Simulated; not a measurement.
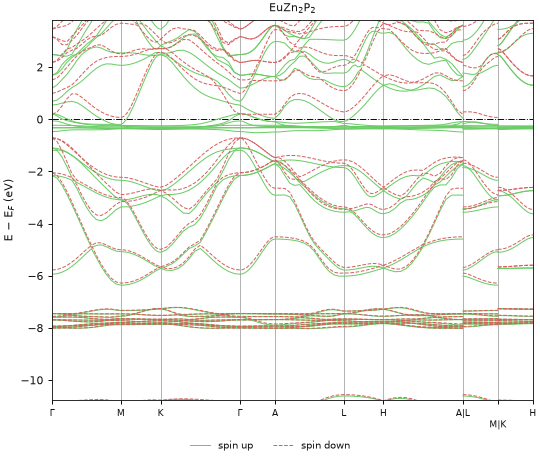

What does this figure show?

Band structure of EuZn₂P₂, space group P-3m1 (No. 164), 5 atoms in the cell (a = 4.064 Å, c = 6.911 Å (hexagonal axes)). Method: PBEsol, built-in PAW, collinear spin, ferromagnetic start, no spin-orbit coupling, 8×8×4 k mesh, 420 eV cutoff, Fermi-Dirac smearing of 0.05 eV. Energies are counted from the Fermi level.

A half-metal: spin-up bands cross the Fermi level, while the spin-down bands leave a gap of 0.78 eV along the path around it. The cell's moment is 7.0 μB, a whole number as a half-metal requires. At M the nearest levels lie 0.20 eV below and 0.07 eV above the Fermi level. 5 bands within 1.5 eV of the Fermi level are narrower than 0.3 eV along the path; they lie between −0.5 and −0.1 eV and signal localised states.

The run ends ferromagnetic, with 6.99 μB a cell. Without U or exact exchange the open f shell lies at the Fermi level, which spoils levels, moments and volumes. Spin-orbit coupling is left out, which matters for Eu. The magnetic state is the one that this start led to; another may lie lower. The PAW data sets were made with another functional. The cell is at −3 GPa in this functional. The cell is a database's computed one.

A run of the PBEsol band structure behind this (5 atoms in its input) took 42 s of wall time on one thread of Intel Xeon at 2.3 GHz, with a peak memory of 0.72 GiB. Command: `dft run input.yaml --threads 1 --pin off --max-ram 3584MiB --backend cpu --events-out ev --progress --plain --runs-dir out`. The host was shared, so the time is rough. The program was a development build.
